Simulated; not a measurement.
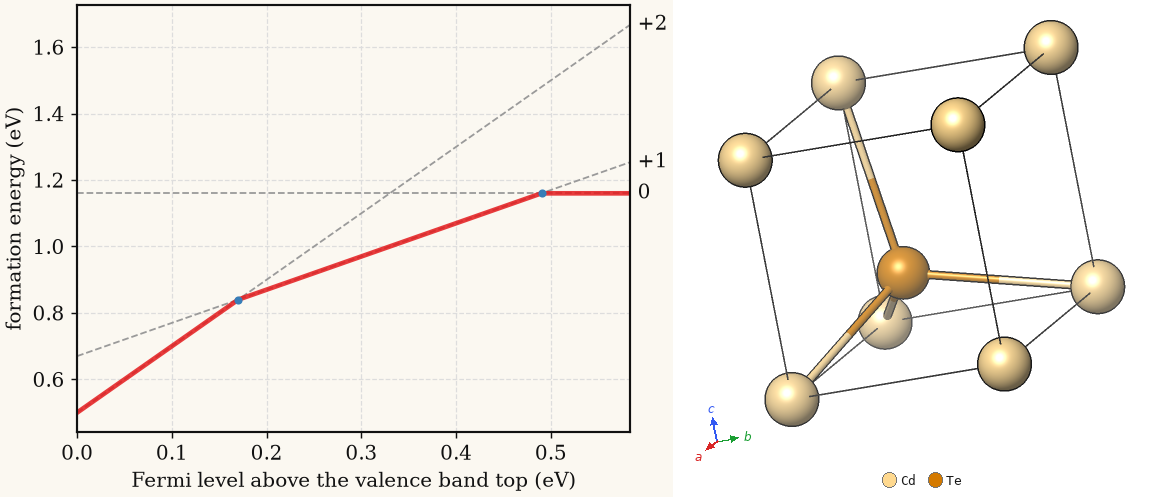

Figure. Formation energy of each charge state against the Fermi level for substitution (removed Cd, added Sn) in CdTe. The thick line follows the lowest charge state; the axis spans the host's computed gap. The cell is drawn beside the plot.

The stable charge changes at 0.17 eV (+2/+1) and 0.49 eV (+1/0) above the valence band top. Of the charges run, the lowest is +2 at the valence band top, +1 at mid-gap and 0 at the conduction band bottom, 0.58 eV higher. With the Fermi level at mid-gap the formation energy is 1.0 eV against the elements' standard states.

Computed with an electronic-structure code: charge states of a point defect in a periodic supercell, each relaxed, energies over the elements' standard states with the Fermi level at the host's valence band top, point-charge and potential alignment terms added, no band filling term, levels over that top; plane waves with PAW datasets; energies extrapolated to zero smearing. Level: PBE, allowed.

- host atoms in supercell: 32
- wave cutoff: 420 eV
- k mesh: 2×2×2
- occupations: Gaussian
- smearing width: 0.01 eV
- k shift: (0.5, 0.5, 0.5) (mesh steps)
- start displacement: 0 Å
- defect kind: substitution
- removed element: Cd
- added element: Sn
- defect place: (0, 0, 0) (fraction of the host cell vector)
- host gap: 0.584 eV
- static dielectric xx yy zz: (12.6, 12.6, 12.6)

Cell as given: a = 4.680 Å, b = 4.680 Å, c = 4.680 Å, α = 60.00°, β = 60.00°, γ = 60.00°; 2 atoms.

Limits of the calculation: charged cell in a neutralising background; coarse k mesh; fractional moment from partly filled bands; narrow smearing for a metal; potential alignment in doubt; small supercell; symmetry that the supercell leaves at the site kept.

Wall times with 32 atoms in the input: PBE single point, 12 s on 4 threads of Intel Xeon 6975P-C (Granite Rapids); PBE relaxation (3 runs), 3.7 to 8.8 min each on 4 threads of Intel Xeon at 2.5 GHz (Skylake/Cascade Lake). Launch command: `dft run input.yaml --threads 4 --pin off --max-ram 10240MiB --backend cpu --events-out ev --progress --plain --runs-dir out`. Each time covers all that its run computed. The machines were shared, and the program was a development build.
